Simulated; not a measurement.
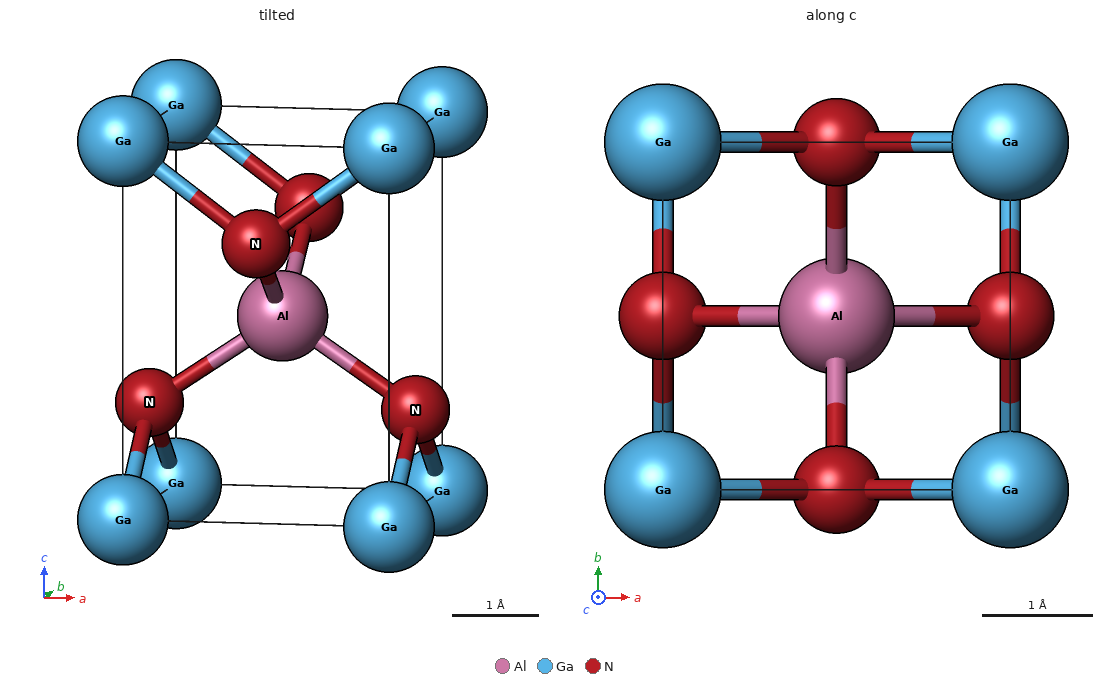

Ball-and-stick drawing of the structure, looking slightly off an axis and along the c axis. One conventional unit cell is outlined, and atoms on its boundary appear in each equivalent place. Cell: a = 3.17 Å, b = 3.17 Å, c = 4.46 Å, α = 90.00°, β = 90.00°, γ = 90.00°.

The cell started as a structure listed in the Materials Project. Earlier steps of the study, as a rule a relaxation of our own, may have changed the cell and positions, so they can lie some per cent off the listed ones. A calculation with the program used it as input.

Q: What structure is drawn here?

A: Its composition is AlGaN₂. The symmetry is that of P-4m2 (No. 115), on a primitive tetragonal lattice. With Z = 1, the cell contains 1 Al, 1 Ga, 2 N. Al is coordinated by four N in a tetrahedral arrangement at about 1.9 Å. The neighbours of Ga are four N in a tetrahedral arrangement at about 2.0 Å. The neighbours of N are two Al and two Ga in a tetrahedral arrangement (about 1.9 Å to Al, 2.0 Å to Ga). The bonds build a three-dimensional framework.

All computed values are from the program, DFT PBE, scalar-relativistic, plane waves, PAW. Settings: a cutoff energy of 420 eV, k-points on an 8×8×6 grid, Gaussian smearing of 0.02 eV, no spin polarisation.

Q: What is the band gap, if any?

A: A semiconductor at this level, with a gap of 2.65 eV, direct.

Q: State the Bader charges by element.

A: Al +2.42 e; Ga +1.53 e; N -1.97 e.

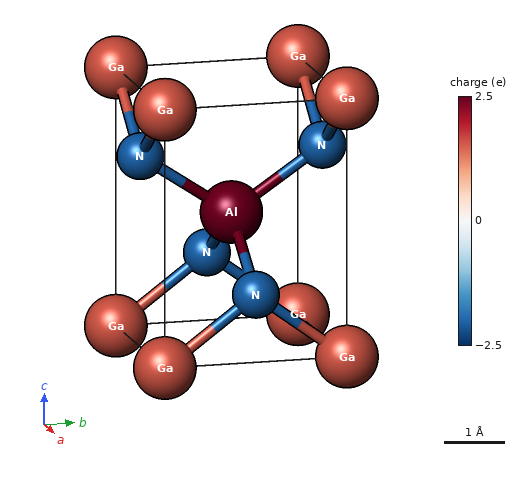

The atoms coloured by those charges. The run's cell of 4 atoms is drawn.

Q: Does the calculation find this structure at rest?

A: Yes. All forces vanish to within 0.01 eV/Å. The pressure is 0.0 GPa, close to zero.

The PBE single point behind this (4 atoms in its input) took 37 s (wall time) on one thread of Intel Xeon 6975P-C (Granite Rapids), with a peak memory of 0.42 GiB. Command: `dft run input.yaml --threads 1 --pin off --max-ram 2560MiB --backend cpu --events-out ev --progress --plain --runs-dir out`. The host was shared, so the time is rough. The program was a development build.
